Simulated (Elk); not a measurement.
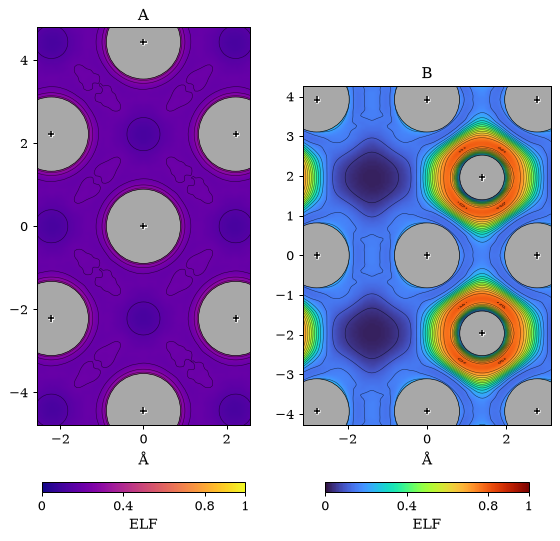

The electron localisation function of 2 systems, each on a plane through atoms (crosses mark nuclei in the plane; grey discs cover the cores).

Method: Kohn-Sham DFT of a periodic cell, PBE, APW+lo converged in Elk.

System 1: Cu₂S, the (011) plane of the conventional cell. Space group Fm-3m; a cell that goes back to a database of computed crystals (as listed there, or changed since), not necessarily the ambient phase.

```
CELL_PARAMETERS angstrom
5.55296 0.00000 0.00000
0.00000 5.55296 0.00000
0.00000 0.00000 5.55296
ATOMIC_POSITIONS crystal
Cu 0.25000 0.25000 0.25000
Cu 0.75000 0.75000 0.25000
Cu 0.75000 0.25000 0.75000
Cu 0.25000 0.75000 0.75000
Cu 0.75000 0.25000 0.25000
Cu 0.25000 0.75000 0.25000
Cu 0.25000 0.25000 0.75000
Cu 0.75000 0.75000 0.75000
S 0.00000 0.00000 0.00000
S 0.50000 0.50000 0.00000
S 0.50000 0.00000 0.50000
S 0.00000 0.50000 0.50000
```

System 2: Cd, the (010) plane of the conventional cell. Space group Fm-3m; a cell that goes back to a database of computed crystals (as listed there, or changed since), not necessarily the ambient phase.

**Which map belongs to which system?**

Panel A is system 2, Cd: the plane holds Cd. Cd–Cd (3.14 Å): the ELF is about 0.20 at the midpoint (no shared electron pair shows on this line). Panel B is system 1, Cu₂S: the plane holds Cu and S. Cu–S (2.40 Å): the ELF peaks at about 0.80 in the valence shell of S, 0.9 Å from its nucleus, and is about 0.35 at the midpoint.

Of two timed runs behind this (PBE single point), the shorter took 16 s of wall time and the longer 34 s, on 4 threads of Intel Xeon 6975P-C (Granite Rapids) or Intel Xeon Platinum 8375C (Ice Lake). Launch command: `OMP_NUM_THREADS=4 elk`. The hosts were shared with other jobs, which can slow a run.
